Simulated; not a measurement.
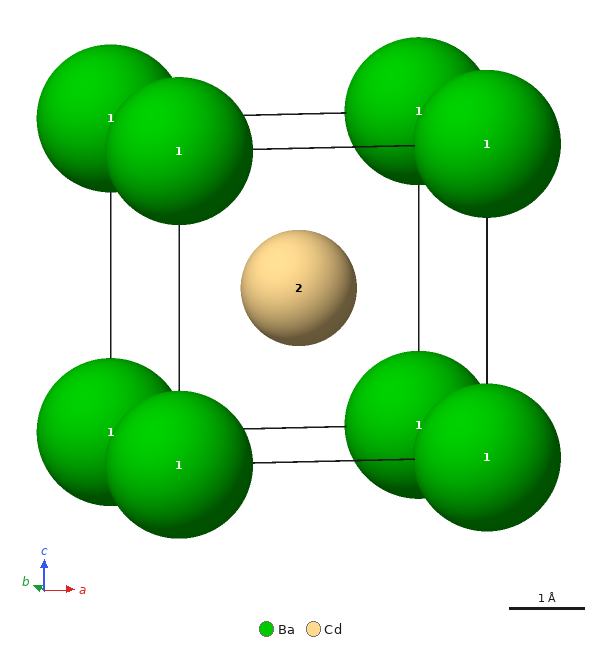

This is a crystal of BaCd (set up in Pm-3m). The picture is a spheres-only view of the cell of the calculation, seen slightly off an axis.

Theory: DFT r2SCAN, scalar-relativistic, plane waves, PAW. Settings: plane-wave cutoff 500 eV; k-point mesh 10 × 10 × 10; occupations gaussian; smearing width 0.1 eV; no spin polarisation.

Now this is done to it. All lengths are scaled by +1.0 % (volume +3.0 %), the atoms keeping their fractional coordinates. No relaxation follows.

Input file:
```yaml
crystal:
  lattice:
    - [4.282722708, 0.0, 0.0]
    - [0.0, 4.282722708, 0.0]
    - [0.0, 0.0, 4.282722708]
  atoms:
    - { symbol: Ba, position: [0.0, 0.0, 0.0] }
    - { symbol: Cd, position: [0.5, 0.5, 0.5] }
basis:
  ecutwfc: 500
kpoints:
  mp_grid: { grid: [10, 10, 10] }
hamiltonian:
  xc: r2scan
scf:
  occupations: { method: gaussian, width: 0.1 }
output:
  forces: true
  stress: true
  eigenvalues: true
```

Predict the response.

Answer. It costs 2.1 meV per atom. Pressure: 0.0 GPa before, −0.6 GPa after. All forces vanish by symmetry. Near-neighbour distances before and after: Ba–Cd 3.673 → 3.709 Å. The space group stays Pm-3m (No. 221).

Wall-clock times with 2 atoms in the input: r2SCAN single point, 9.5 s; r2SCAN cell relaxation, 51 s. They ran on one thread (processor not recorded). Each time covers all that its run computed. The program was a development build.
